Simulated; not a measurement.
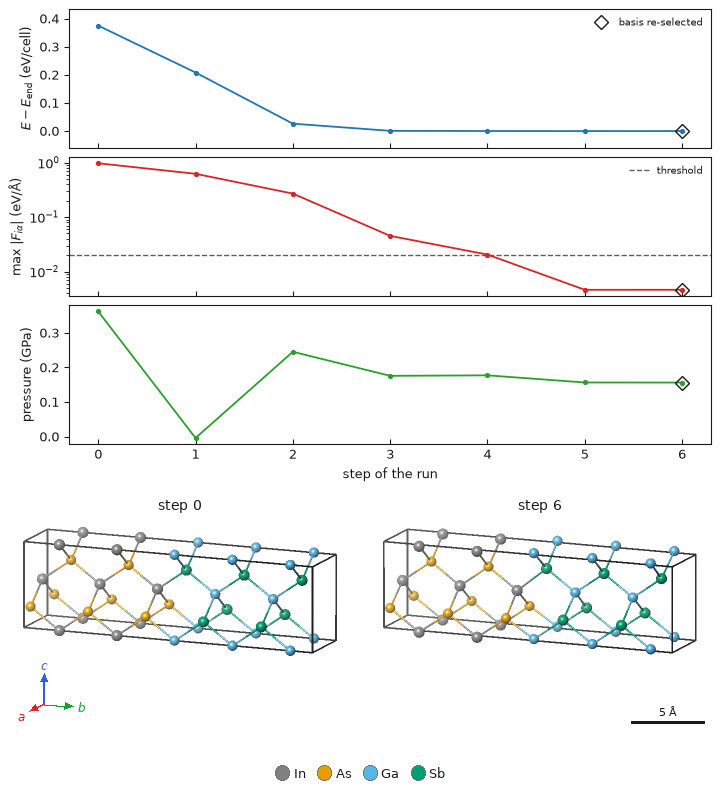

First and last geometry of a relaxation of an interface cell of composition InGaSbAs, with the history of the run. Style: ball-and-stick. Shown: the cell of the calculation, reduced to other axes, slightly off an axis. Lengths and directions refer to the drawn axes.

Case: coherent stack.

Level of theory: DFT PBEsol, scalar-relativistic, plane waves, PAW.

Input
```yaml
crystal:
  lattice:
    - [4.3044884341, 0.0, 0.0]
    - [0.0, 6.0874659226, 0.0]
    - [21.5224421705, -30.4363540969, 21.5923444148]
  atoms:
    - { symbol: In, position: [0.3842182233, -0.3842219341, 0.0231563553] }
    - { symbol: As, position: [0.8842182233, 0.3657780659, 0.0231563553] }
    - { symbol: In, position: [0.3858369045, -0.3858565884, 0.1228326191] }
    - { symbol: As, position: [0.8858369045, 0.3641434116, 0.1228326191] }
    - { symbol: In, position: [0.3874555857, -0.3874912427, 0.2225088829] }
    - { symbol: As, position: [0.8874555857, 0.3625087573, 0.2225088829] }
    - { symbol: In, position: [0.3890742669, -0.3891258971, 0.3221851466] }
    - { symbol: As, position: [0.8890742669, 0.3608741029, 0.3221851466] }
    - { symbol: In, position: [0.3906929481, -0.3907605514, 0.4218614104] }
    - { symbol: As, position: [0.8906929481, 0.3592394486, 0.4218614104] }
    - { symbol: Ga, position: [0.3906918003, -0.3902703165, 0.5218616399] }
    - { symbol: Sb, position: [0.8906940959, 0.3587492137, 0.5218611808] }
    - { symbol: Ga, position: [0.3890731191, -0.3886356621, 0.6221853762] }
    - { symbol: Sb, position: [0.8890754147, 0.360383868, 0.6221849171] }
    - { symbol: Ga, position: [0.3874544379, -0.3870010078, 0.7225091124] }
    - { symbol: Sb, position: [0.8874567335, 0.3620185224, 0.7225086533] }
    - { symbol: Ga, position: [0.3858357566, -0.3853663535, 0.8228328487] }
    - { symbol: Sb, position: [0.8858380523, 0.3636531767, 0.8228323895] }
    - { symbol: Ga, position: [0.3842170754, -0.3837316992, 0.9231565849] }
    - { symbol: Sb, position: [0.8842193711, 0.365287831, 0.9231561258] }
basis:
  ecutwfc: 420
kpoints:
  mp_grid: { grid: [8, 6, 2] }
hamiltonian:
  xc: pbesol
scf:
  occupations: { method: gaussian, width: 0.1 }
output:
  forces: true
  stress: true
  eigenvalues: true
  populations: true
  write_density: true
  write_potential: true
  elf: true
  volumetric_format: npy
relax:
  adjacent_minimum: "off"
  f_tol: 0.02
  max_steps: 70
  cell: { fix: [a, b, gamma], stress_tol: 0.15 }
```

Command:
```bash
dft run input.yaml --threads 2 --pin off --max-ram 5120MiB --backend cpu --events-out ev --progress --plain --runs-dir out
```

Question: Did the run converge, and what did it change?

Answer: It converged. Over 5 accepted moves (6 points after the start) the energy falls by 0.375 eV per cell of the calculation. The largest force component goes from 0.97 to 0.0046 eV/Å. The pressure goes from 0.36 to 0.16 GPa. The SCF was repeated once at an unchanged geometry on a basis and grid sized afresh for the cell, which shifted the energy by 0.1 meV per cell of the calculation at most. The largest moves relative to the cell, 0.12 Å, are those of In5 and As6. As6 goes along −c. Largest moves by element: As 0.12 Å, In 0.12 Å, Ga 0.12 Å, Sb 0.12 Å. Cell: a unchanged at 4.304 Å, b 21.592 → 21.579 Å (−0.1 %), c unchanged at 6.087 Å. Volume −0.1 %. Among the contacts that change: As10–Ga11 2.640 → 2.459 Å, In1–Sb20 2.640 → 2.807 Å, Ga11–Sb14 2.644 → 2.661 Å, As2–In3 2.636 → 2.652 Å. Among the angles between lasting bonds that change: As2–Ga19–Sb18 109.9° → 113.2°, In1–Sb20–Ga17 109.9° → 106.6°, In3–As2–Ga19 109.6° → 112.8°. The run took 61 min on 2 threads of Arm Neoverse V1, with other jobs on the host, peak memory 3.9 GiB.
